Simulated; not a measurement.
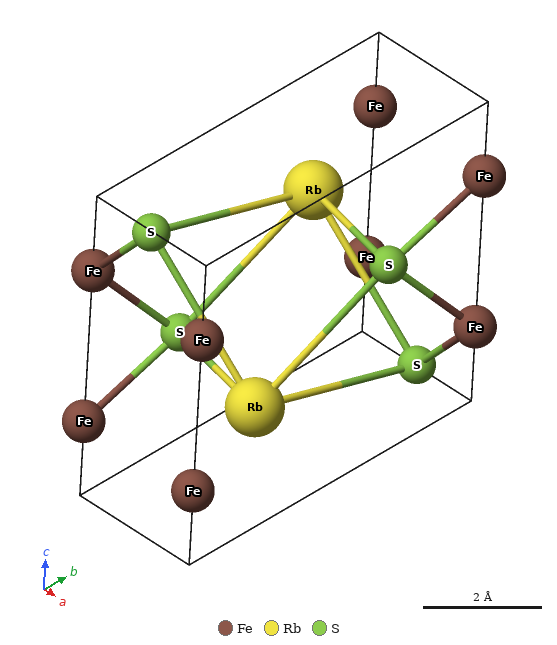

Drawn in the ball-and-stick manner and seen slightly off an axis. The edges of the simulation cell are marked.

```xyz
8
Lattice="3.6368 5.9036 0.0000 3.6368 -5.9036 0.0000 2.0484 0.0000 -5.0699" Properties=species:S:1:pos:R:3 pbc="T T T"
Fe    5.1731    5.8753   -3.8025
Fe    4.1489   -5.8753   -1.2675
Rb    5.1731   -1.7085   -3.8025
Rb    4.1489    1.7085   -1.2675
S     3.2331    1.2528   -4.5726
S     7.1132    1.2528   -3.0323
S     6.0890   -1.2528   -0.4974
S     2.2089   -1.2528   -2.0376
```

Method used: unnamed code, DFT, PAW plane waves, r2SCAN. It ran with 500 eV cutoff, k-points on a 3×3×4 grid, tetrahedron occupations, collinear spins.

Where do the moments sit, and how are they aligned?

In the lowest state found: antiferromagnetic (within this cell). Site moments: 1 Fe +3.3 μB and 1 Fe −3.3 μB. The net spin moment of the whole cell is 0.0 μB.

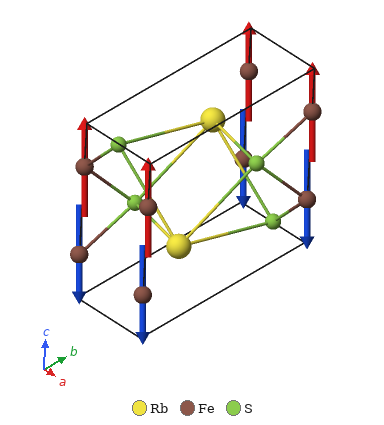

Arrows are the site magnetic moments above 0.25 μB (those induced on non-metal atoms are left out); longer means larger, and red and blue are up and down (without spin-orbit coupling the axis itself is arbitrary).

The model is an entry, possibly a prediction, of the Crystallography Open Database, scaled to 102.1 % of the listed volume; its atoms and cell weren't optimised. It was run through an electronic-structure code as a DFT input.

The run behind this (8 atoms in its input) took 6 min (wall time) on one thread (processor not recorded). The program was a development build.
